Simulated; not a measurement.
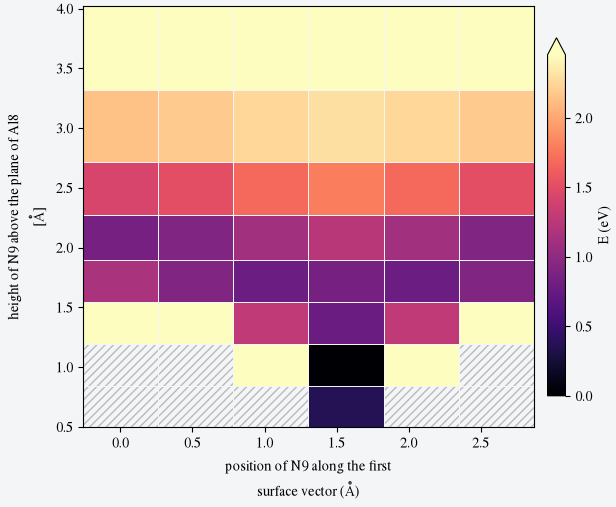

Energy landscape of N on an AlN(001) slab cut from the P6_3mc phase, its upper half relaxed before the scan (8 atoms of substrate and one adsorbate in a 1 × 1 cell). N is moved along a line over the surface and along the normal, above a rigid substrate. Coordinates scanned: (1) position of N9 along the first surface vector, from above Al8; (2) height of N9 above the plane of Al8. The scan uses a 6 × 8 grid; 27 points were computed and 13 follow by symmetry. At 8 points there is no value (left out of the scan, as a rule where atoms come close). Points are written as (first, second). All energies are given in eV relative to the lowest grid point. Energies and slopes of some neighbouring points disagree (a jump in structure or state, or too coarse a mesh). Theory: DFT PBE, scalar-relativistic, plane waves, PAW. Settings: cutoff 420 eV, k-mesh 9×9×1, gaussian smearing 0.05 eV, spin-polarised.

The picture shows one coloured cell a grid point, one colour for all values above the top of the scale, hatched blanks where no value was computed. 

### Where are the lowest and the highest points?

The lowest grid point is at (1.56 Å, 1.02 Å) [nearest 1 N at 1.77 Å]. Some other grid points that lie below all their computed neighbours, which need not make them true minima: (0.00 Å, 2.07 Å) [nearest 1 Al at 2.07 Å] (0.85 eV higher). The highest grid point, (0.00 Å, 1.37 Å) [nearest 1 Al at 1.37 Å], lies 5.80 eV above the lowest.

Time for the 27 points that were run: 27 min on 1 thread of Intel(R) Xeon(R) 6975P-C (Granite Rapids), on a shared host.

PAW datasets: the set soft_1.
